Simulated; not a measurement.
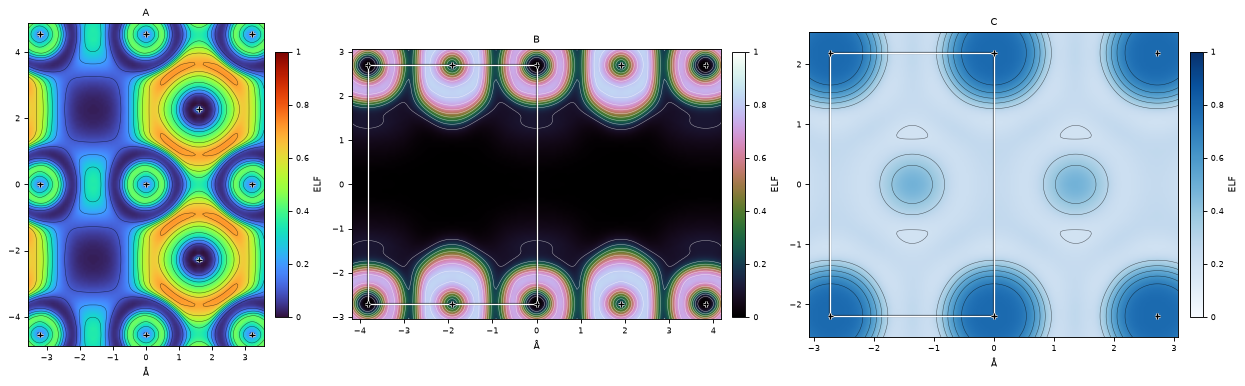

The electron localisation function of 3 systems, each on a plane through atoms (crosses mark nuclei in the plane).

The calculation used DFT PBE, scalar-relativistic, plane waves, PAW.

System 1: WO$_{3}$, the (011) plane of the conventional cell. Space group Pm-3m; a cell that goes back to a database of computed crystals (as listed there, or changed since), not necessarily the ambient phase.

```yaml
crystal:
  lattice:
    - [3.82613, 0.00000, 0.00000]
    - [0.00000, 3.82613, 0.00000]
    - [0.00000, 0.00000, 3.82613]
  atoms:
    - { symbol: W, position: [0.00000, 0.00000, 0.00000] }
    - { symbol: O, position: [0.00000, 0.00000, 0.50000] }
    - { symbol: O, position: [0.00000, 0.50000, 0.00000] }
    - { symbol: O, position: [0.50000, 0.00000, 0.00000] }
```

System 2: Rh, the (100) plane of the conventional cell. Space group P6₃/mmc; a cell that goes back to a database of computed crystals (as listed there, or changed since), not necessarily the ambient phase; computed without spin polarisation.

System 3: Mg$_{2}$Ge, the (101) plane of the conventional cell. Space group Fm-3m.

Q: Match each panel to its system.

A: Panel A is system 3, Mg$_{2}$Ge: the plane holds Mg and Ge. Mg–Ge (2.78 Å): the ELF peaks at about 0.70 in the valence shell of Ge, 1.4 Å from its nucleus, and is about 0.70 at the midpoint. Panel B is system 1, WO$_{3}$: the plane holds W and O. W–O (1.91 Å): the ELF peaks at about 0.80 in the valence shell of O, 0.6 Å from its nucleus, and drops to about 0.25 between the two atoms. Panel C is system 2, Rh: the plane holds Rh. Rh–Rh (2.72 Å): the ELF is about 0.25 at the midpoint; no localised pair shows between them.

Cost: 3 timed runs behind this (PBE cell relaxation; inputs of 2 to 4 atoms) took 14 to 36 s of wall time each, on one thread of various Arm Neoverse and Intel Xeon processors. Launch command: `dft run input.yaml --threads 1 --pin off --max-ram 2560MiB --backend cpu --events-out ev --progress --plain --runs-dir out`. The hosts were shared, and the program was a development build.
